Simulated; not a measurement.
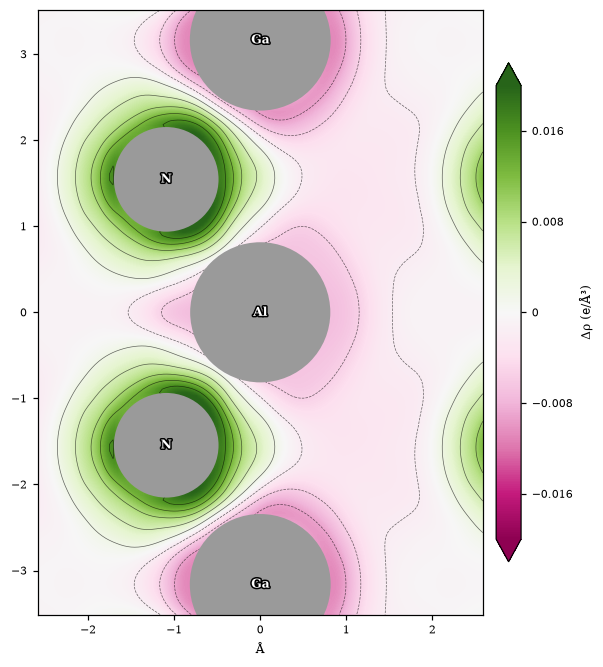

AlGa$_{3}$N$_{4}$: difference of two self-consistent densities at the same geometry, ρ(r2SCAN) − ρ(PBE), on the (110) plane of the conventional cell. Grey discs cover the cores, where the PAW densities can't be compared. Cores are masked to 0.8 Å (Al), 0.8 Å (Ga) and 0.6 Å (N).

Space group P-43m. The cell comes from a database of computed structures, not from a measurement.

Both runs: unnamed code, scalar-relativistic, plane waves and PAW, same cutoff, k-points and PAW files (made with PBE).

Question: What differs between the two levels of theory?

Answer: Against PBE, and outside the masked cores, the largest gain lies at the edge of the masked core of N, and the largest loss lies at the edge of the masked core of Ga.
- Bader charges are Al +2.43, Ga +1.55 and N −1.77 e with PBE and Al +2.48, Ga +1.63 and N −1.84 e with r2SCAN.
- At this volume the pressure is 5 GPa with PBE and −1 GPa with r2SCAN.
- The gap on the mesh is 2.33 eV with PBE and 2.79 eV with r2SCAN.

Of two timed runs behind this (inputs of 8 atoms), the shorter took 42 s of wall time and the longer 45 s, on 2 threads of Intel Xeon Platinum 8488C (Sapphire Rapids). The hosts were shared, so the times are rough. The program was a development build.
